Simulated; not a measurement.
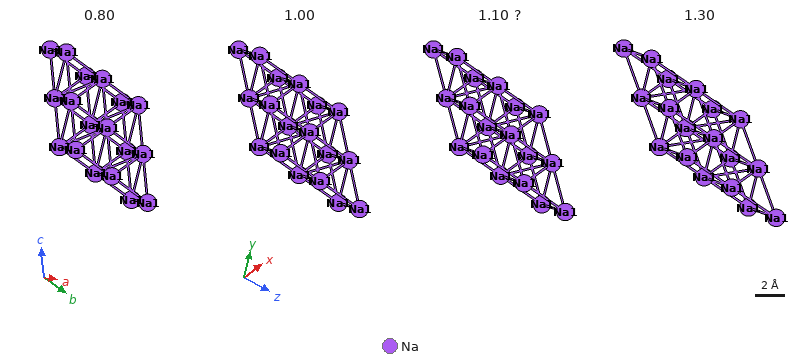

Energy scan for a crystal of Na (I4/mmm), in which the ratio of the cell's length along z to its lengths across, counted as 1 for the reference, is changed at fixed volume (a c/a path), with the atoms kept at their fractional coordinates. x, y and z are the Cartesian axes of the input. Style: ball-and-stick. Shown: the cell of the calculation, repeated 1 × 2 × 2 with one cell outlined, slightly off an axis.

Computed with DFT LDA, scalar-relativistic, plane waves, PAW. Settings: plane-wave cutoff 420 eV; k-point mesh 20 × 20 × 20; occupations gaussian; smearing width 0.15 eV; no spin polarisation. Energies (free energies at the smearing named) are counted from the cell as listed in its source, which wasn't relaxed.

| axial ratio over its reference value | E − E(ref) (meV/atom) |
| --- | --- |
| 0.80 | 1.1 |
| 0.85 | 0.9 |
| 0.92 | 0.5 |
| 0.96 | 0.2 |
| 1.00 | 0.0 |
| 1.05 | 0.2 |
| 1.10 | ? |
| 1.20 | 7.4 |
| 1.30 | 20.0 |

Question: Fill in the missing row.

Answer: A straight line between the two neighbours gives 2.6 meV/atom. A cubic through the four nearest rows (1.00, 1.05, 1.20, 1.30) gives, with Lagrange weights, (−0.3333)(0.0) + (1.0667)(0.2) + (0.3333)(7.4) + (−0.0667)(20.0) = 1.3 meV/atom. The calculation gives 1.2 meV/atom, so the cubic is 0.1 meV/atom too high and the straight line 1.4 meV/atom too high, as the curve bends upwards here.

The whole profile:

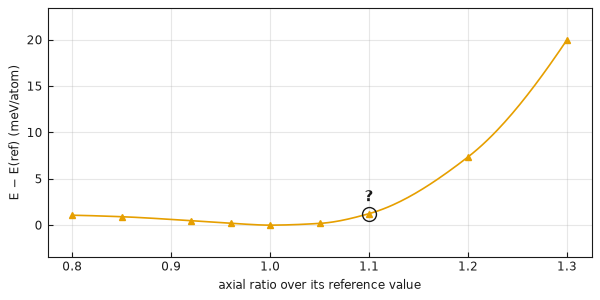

Timing: 9 of the runs behind this (LDA single point) took 5.4 to 9.1 s of wall time each (median 6.7 s), on one thread (processor not recorded). Launch command: `dft run input.yaml --threads 1 --pin off --max-ram 1228MiB --backend cpu --events-out ev --progress --plain --runs-dir out`. The program was a development build.
